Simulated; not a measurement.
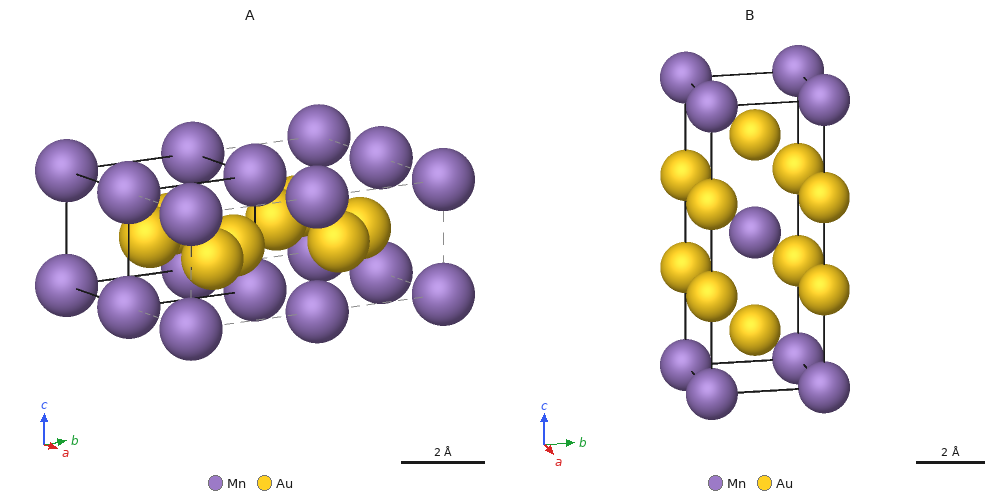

Two structures of MnAu$_{2}$, each relaxed to rest (conventional cells in solid outline, small ones repeated, not to one scale). Method: DFT PBE, scalar-relativistic, plane waves, PAW, with collinear spins.

### What are the two structures?

A: AlB₂ type, P6/mmm. B: 6 atoms a cell on a body-centred tetragonal lattice, I4/mmm.

### Compare their energies: which is lower?

B is lower, by 191 meV/atom at this level of theory (energies at zero smearing). Volumes: A 17.6, B 16.9 Å³/atom.

One or both may be structure types tried for this composition rather than known phases.

Run times: of two timed runs behind this (PBE cell relaxation), the shorter took 2.9 min of wall time and the longer 9.5 min, on one thread of Arm Neoverse V2 or Intel Xeon Platinum 8488C (Sapphire Rapids). Shared hosts; development build.
